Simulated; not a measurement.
**Single-point calculation, with input and output: Be**

- system: Be (P6₃/mmc, 2 atoms in the cell)
- method: DFT with PBEsol, PAW plane waves, no spin polarisation

The structure derives from an entry of the Crystallography Open Database. Figures and captions count atoms from 1; the log counts them from 0 in places.

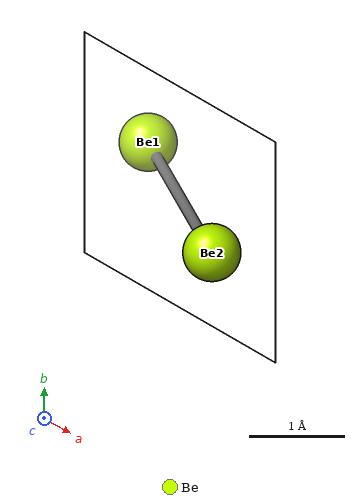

Fig. 1: The input geometry (ball-and-stick view of the cell of the calculation, along the c axis; atoms are numbered from 1 in the order of the input).

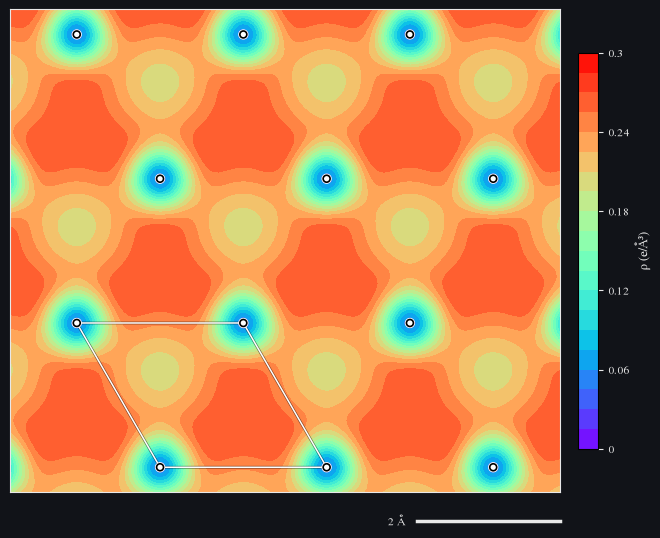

Fig. 2: Valence pseudo-density on the (001) plane of the conventional cell. Circles mark the nuclei in the plane (Be). Atoms in the plane: Be. Be–Be (2.32 Å): the density is about 0.24 e/Å³ at the midpoint. Away from the nuclei the density in this plane falls to 0.2 e/Å³ at its lowest. In a PAW calculation such maps are meaningful between the atoms, not at the nuclei.

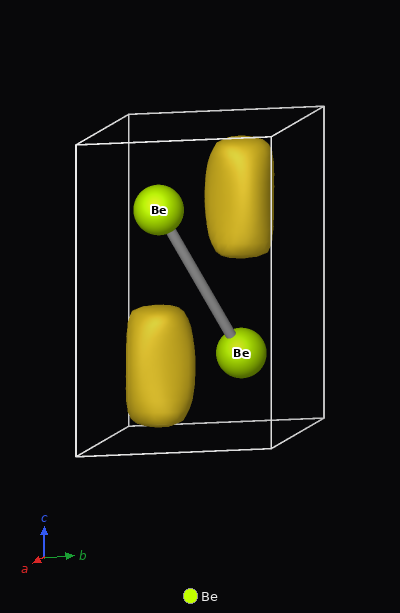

Fig. 3: Isosurface of the electron localisation function at 0.7 (yellow), seen slightly off an axis. Only the valence region is drawn (cores and ρ < 0.01 e/Å³ removed). Sticks mark near contacts. The outline is the cell set on symmetry axes. Profiles from the grid: Be–Be (2.26 Å): the ELF peaks at about 0.65 between the atoms. Be–Be (2.32 Å): the ELF peaks at about 0.60 between the atoms.

The input and output of the run follow.

### Input
```yaml
crystal:
  lattice:
    - [2.32235861, 0.0, 0.0]
    - [-1.16117931, 2.01122596, 0.0]
    - [0.0, 0.0, 3.63172021]
  atoms:
    - { symbol: Be, position: [0.33333, 0.66667, 0.25] }
    - { symbol: Be, position: [0.66666, 0.33333, 0.75] }
  symmetry: { tolerance: 0.0003 }
kpoints:
  mp_grid: { grid: [9, 9, 5], shift: [0, 0, 0] }
magnetization:
  spin_polarized: false
scf:
  occupations: { method: gaussian, width: 0.0413 }
hamiltonian:
  pseudopotentials: { kind: paw }
  xc: pbesol
basis:
  ecutwfc: 420
output:
  forces: true
  stress: true
  eigenvalues: true
  write_density: true
  write_potential: true
  elf: true
  volumetric_format: npy
```

Run as:
```bash
dft run input.yaml --threads 1 --pin off --max-ram 2560MiB --backend cpu --events-out ev --progress --plain --runs-dir out
```

### The program's output
```
Warning: the atoms were moved onto the symmetric positions of the space group found under crystal.symmetry.tolerance 3.0e-4 (fractional; no operation is sought that the atoms, as they stand in a round, miss by more than twice it, and no atom is moved by as much as it), and the run uses the moved positions. Before a round's move an operation carried an atom to 1.16e-5 Å from where it should land, the largest such distance. Atom 0 (counting from 0) moved farthest, by 1.34e-5 Å; the longest move in fractions of the cell, of whichever atom, is 0.02 of the tolerance, in 1 round. To run the atoms as typed, lower crystal.symmetry.tolerance until the operations that they miss are no longer found, or set crystal.symmetry.detect: false (a key that needs symmetry detection or time reversal refuses this as the deck is read). The positions used, in the order of the run's atom list: position: [0.3333333333333333, 0.6666666666666666, 0.25]; position: [0.6666666666666667, 0.3333333333333333, 0.75]; The lattice was moved too: crystal.lattice misses the space group found at crystal.symmetry.tolerance 3.0e-4 in a digit that the deck types, which is why this is a warning: making the lattice exact moves one of its numbers by a whole unit of that number's last typed decimal, or more. The operation that it misses by the most changes a squared length by the fraction 3.80e-6. The run uses the lattice that is a stretch of the typed one, with no rotation, onto the one that keeps every operation to a double's rounding (on a very oblique basis the stretch itself rounds by more); the deck's lattice vector that moved farthest moved by 2.54e-6 Å. To run the lattice as typed, set crystal.symmetry.tolerance under 4.97e-9, the least fraction by which an operation that the lattice misses changes a squared length (the same key also sets how far an atom may lie from its image, so lowering it can lose operations that the atoms keep only within it), or set crystal.symmetry.detect: false, as for the atoms. crystal.lattice made exact, in Å and degrees: [[2.3223611544085574, 2.8867512988583644e-9, 0.0], [-1.1611805797042787, 2.0112237550365903, 0.0], [0.0, 0.0, 3.63172021]]. Pasted over the deck's crystal.lattice, beside positions in fractional coordinates, it runs the same cell (given as lengths and angles, that cell in the form's own orientation, a rigid turn of the misfit's size from the one run here, for which a checkpoint.post_process_only pass over this run's state can be refused: where this run relaxes nothing, give such a pass this deck's own crystal.lattice, as typed; behind a relaxation, as crystal.lattice, the state's own cell, identity.cell in its checkpoint.json), and a matrix so pasted ends this notice, except on a very skew basis of the lattice, where the rounding of the pasted numbers themselves can read as a misfit: the cell is then moved again, and that move is told again. The lattice as run is in this notice's lattice.as_run_ang field (Run.prep()["deck_notices"] in Python, the deck_notice line of an events file, deck_notices of dft run --dry-run=json, or deck_notices in record.json in the deck's checkpoint.write directory).
Engine: dft, aarch64-unknown-linux-gnu
Pseudopotentials: kind: paw
Pseudopotential: Be, paw, valence charge 2, recommended cutoff 420 eV (normal), Be.paw
Functional definition: PBEsol
  exchange = pbesol_x
  correlation = pbesol_c
Crystal: 2 atoms, lattice volume = 16.963 Å³
Basis set: ecut = 420 eV, 313 PW (Γ), exchange–correlation on 32×32×50 points (8 copies of the dense FFT grid, shifted against one another)
Bands: 6, of which v1, the nominal top of the filled ones, is band 2 counted from 1 (1 counted from 0)
Symmetry: 24 space group operations
Space group: P63/mmc (ITA 194), of the structure as read, at distance tolerance 7.7e-4 Å
k-points: 36 of 405
Non-local potential: Be, projectors of the file, l = 0: 2, l = 1: 2, l = 2: 1
PAW form: soft (Blöchl's): semilocal exchange-correlation on the pseudo side does not see the compensation charge
PAW frozen core: Be, regenerated for the run's functional, and the local potential with it (the file was generated under x = pbe(κ = 0.804, μ = 0.2195149727645171), c = pbe(β = 0.06672455060314922))
PAW one-centre angular grid: Be, 110 points (default); XC on 64 Gauss nodes
Initial density: superposition of atomic densities (neutral atoms: chi_scale 0, normalization atom), corrected by the library's trained network
Initial wavefunctions: pseudopotential atomic-orbital guess
Functional: x = pbesol(κ = 0.804, μ = 0.12345679012345678), c = pbesol(β = 0.046)
SCF iter   1: F=—  HF=-180.674952 eV  |F-HF|=—  |Δ(HF+E_count)|=         —  Δρ=1.20e-3  dr2=1.85e-4  ethr=1.77e-3  ⟨swp⟩=5.5  Hψ=1974  notcnv=0
preconditioner: auto → none  [insulator: Δε(μ)=0.232 eV  Ē_g=12.259 eV  σ=0.041 eV  W_gap=0.67  n_scr=2 (ndim 8)  ℏωp=18.0 eV  f_vac=0.000  D(μ)=0.37/eV (n_scr^D=2)  ε∞_Penn≈3.2]
SCF iter   2: F=—  HF=-180.674886 eV  |F-HF|=—  |Δ(HF+E_count)|=   6.55e-5  Δρ=5.60e-4  dr2=3.85e-5  ethr=4.62e-6  ⟨swp⟩=1.5  Hψ=521  notcnv=0
SCF iter   3: F=—  HF=-180.674868 eV  |F-HF|=—  |Δ(HF+E_count)|=   1.80e-5  Δρ=1.61e-5  dr2=1.60e-8  ethr=9.62e-7  ⟨swp⟩=1.7  Hψ=246  notcnv=0
iter 4 did not close the SCF: its close was put off for the readings that it lacked (scf_convergence_deferred on its scf_iter line)
SCF iter   4: F=-180.674868 eV  HF=-180.674868 eV  |F-HF|=1.23e-10  |Δ(HF+E_count)|=   3.53e-8  Δρ=2.61e-6  dr2=4.04e-10  ethr=4.00e-10  ⟨swp⟩=2.0  Hψ=272  notcnv=0
iter 5 did not close the SCF: its close was put off for the readings that it lacked (scf_convergence_deferred on its scf_iter line)
SCF iter   5: F=-180.674868 eV  HF=-180.674868 eV  |F-HF|=1.02e-12  |Δ(HF+E_count)|=  1.05e-10  Δρ=3.14e-7  dr2=9.34e-12  ethr=1.01e-11  ⟨swp⟩=1.4  Hψ=230  notcnv=0
SCF iter   6: F=-180.674868 eV  HF=-180.674868 eV  |F-HF|=2.84e-14  |Δ(HF+E_count)|=  5.97e-13  Δρ=2.63e-8  dr2=1.02e-13  ethr=1.00e-12  ⟨swp⟩=3.1  Hψ=696  notcnv=0
SCF 1 converged in 6 iterations: F = -180.674868 eV  dr2 = 1.02e-13
  greatest PAW one-centre occupation: 0.344 electrons in one spin orbital (limit 2), on the Be atom at site 1 (counted from 0), in its partial waves of l = 0
SCF converged after 6 iterations
Free energy (F): -180.674868 eV
Harris-Foulkes:  -180.674868 eV  (|F-HF|=2.84e-14)
Internal energy: -180.674554 eV  (E = F + TS)
E sigma→0 (E₀):  -180.674711 eV
Entropy (-TS):   -0.000315 eV (-0.157 meV/atom)
Fermi energy:    7.227095 eV
--- Per-component energies (eV) ---
  E_band       = 10.448809
  E_kinetic    = 40.292767
  E_local      = 5.054466  (includes V_loc(G=0)·N_el)
  E_nonlocal   = 8.526652
  E_hartree    = 0.076590
  E_xc         = -38.753449
  E_vxc        = -40.968432  (∫ρ·V_xc dr)
  E_paw        = -114.340181  (= ΣΔE_a)
  E_vpaw       = -2.609823  (= ΣTr[D̂ρ^β])
  E_aug_tail   = -0.000001  (compensation charges beyond the density's cutoff)
  E_ewald      = -81.550460
  E_core_change = 0.019063  (= ΣΔE_core)
  E_smearing   = -0.000315  (= −TS)
  E_closure    = 0.000000  (closes the sum)
  Σ components = -180.674868   (vs F -180.674868, Δ=0.00e0)
--- Forces (eV/Å), atoms counted from 1 ---
  atom   1  Be     0.00000000     0.00000000     0.00000000
  atom   2  Be    -0.00000000    -0.00000000     0.00000000
  max |Σ_I F_I| component: 3.70e-17 eV/Å
--- Stress (GPa, compression-positive) ---
       -7.717403       0.000000       0.000000
        0.000000      -7.717403       0.000000
        0.000000       0.000000     -10.455325
  P = ⅓ Tr σ = -8.6300 GPa (-86.300 kbar)
--- Band table (eV; the first three rows and the last of 36) ---
  k-point 0: bands = ["-3.4813", "3.3250", "8.4815", "22.4669", "22.4669", "25.2145"]
  k-point 1: bands = ["-3.1417", "1.7548", "10.8221", "22.7641", "22.7641", "25.0824"]
  k-point 2: bands = ["-2.1238", "-0.4455", "15.2724", "20.4078", "23.5598", "23.5598"]
  k-point 35: bands = ["6.3852", "6.3852", "6.8630", "9.0130", "13.2382", "13.2382"]
```

### Summary

- outcome: converged
- space group (tolerance 0.01 Å): P6₃/mmc (194)
- electrons treated: 4
- free energy: −180.6749 eV
- Fermi energy: 7.227 eV
- pressure: −8.63 GPa
- largest force (length of the vector): under 0.001 eV/Å
- hardware: 1 thread of Arm Neoverse V1, 24 GiB of memory available, shared host
- wall time: 0.85 s
- peak memory: 0.24 GiB

### Remarks

The program warns: the structure was made exactly symmetric. The cell is under a tension of 8.6 GPa at this level, so it is not at its volume of zero pressure.
